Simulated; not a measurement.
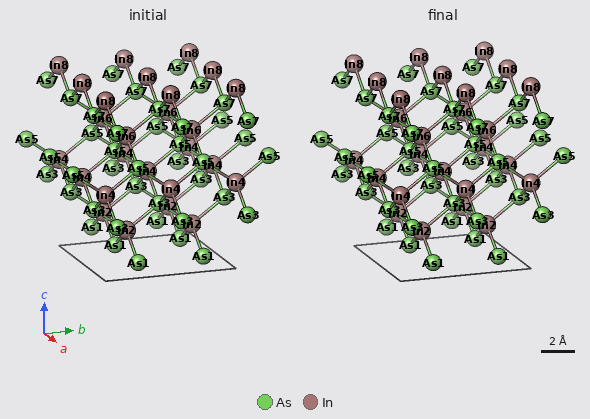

The structure of a slab of composition InAs (cut from the F-43m phase) before (left) and after (right) a relaxation, at one scale.

The picture is a ball-and-stick view of the 2 × 2 repeat of the cell, outlined in the plane, without the vacuum, seen slightly off an axis.

Case: (1 0 0) slab, atoms relaxed. The slab is the (1 0 0) face of InAs.

Computed with DFT PBEsol, scalar-relativistic, plane waves, PAW. Set-up: plane-wave cutoff 420 eV; k-point mesh 8 × 8 × 1; occupations gaussian; smearing width 0.1 eV; no spin polarisation; dipole correction; atoms relaxed in a fixed cell; force threshold 0.02 eV/Å; at most 60 steps.

Summarise the run.

Answer. The largest move relative to the structure's centre is that of In8, 0.10 Å along the normal (+c). By element the largest moves are In 0.10 Å, As 0.01 Å. The lattice vectors keep their values. Near-neighbour distances that change, for instance: As7–In8 2.636 → 2.697 Å, In2–As3 2.636 → 2.670 Å, As1–In2 2.636 → 2.612 Å, In4–As5 2.636 → 2.651 Å. Bond angles that change, for instance: In8–As7–In8 109.5° → 105.9°, As7–In8–As7 109.5° → 105.9°, As3–In2–As3 109.5° → 107.4°. After 3 geometry steps the energy has fallen by 37.8 meV per cell of the calculation. Largest force component: 0.45 eV/Å at the start, 0.0011 eV/Å at the end. Cost: 6.3 min on 1 thread of Intel(R) Xeon(R) Platinum 8259CL CPU @ 2.50GHz (Skylake/Cascade Lake) (shared host), peak memory 1.1 GiB.
